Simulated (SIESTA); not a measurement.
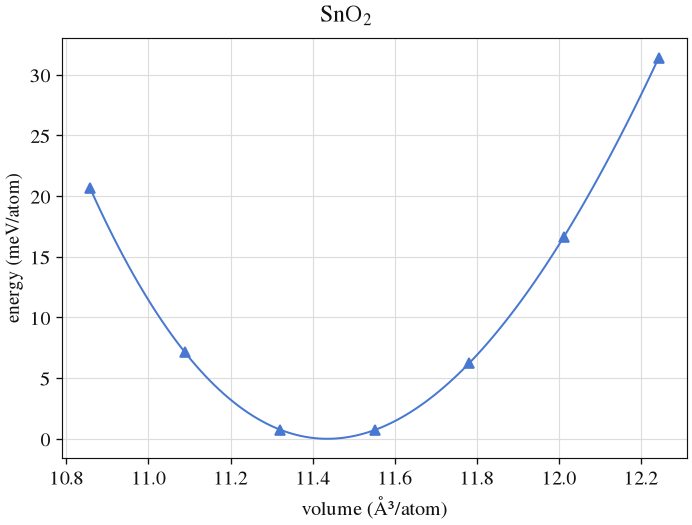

The picture above shows the energy against volume for SnO₂, space group Pa-3 (No. 205).

Cell as given: a = 5.175 Å, b = 5.175 Å, c = 5.175 Å, α = 90.00°, β = 90.00°, γ = 90.00°; 12 atoms.

Method: DFT in numerical atomic orbitals with pseudopotentials, no spin polarisation; energies at scaled volumes of the given cell, shape and fractions fixed, counted from the fit's minimum, third-order Birch-Murnaghan fit (SIESTA 5.4.2). Level: PBEsol.

| setting | value |
| --- | --- |
| k mesh | 4×4×4 |
| occupations | Fermi–Dirac |
| smearing width | 0.05 eV |
| potentials | PseudoDojo 0.4 standard, converted to PSML, two zetas on semicore shells |
| program settings | basis DZP, mesh cutoff 800 Ry |

The numbers behind the figure:

```csv
volume (Å³/atom),energy (meV/atom)
10.86,20.67
11.09,7.14
11.32,0.75
11.55,0.73
11.78,6.24
12.01,16.64
12.24,31.42
```

Limits of the calculation: mulliken charges of long orbitals; the atomic fractions, and in a volume scan the shape, are frozen while scaling, which makes layered, chain and framework solids too stiff.

Time and hardware: the PBEsol equation of state behind this (12 atoms in its input) needed 31 min on one thread of Arm Neoverse V1. The host was shared with other jobs, which can slow a run.
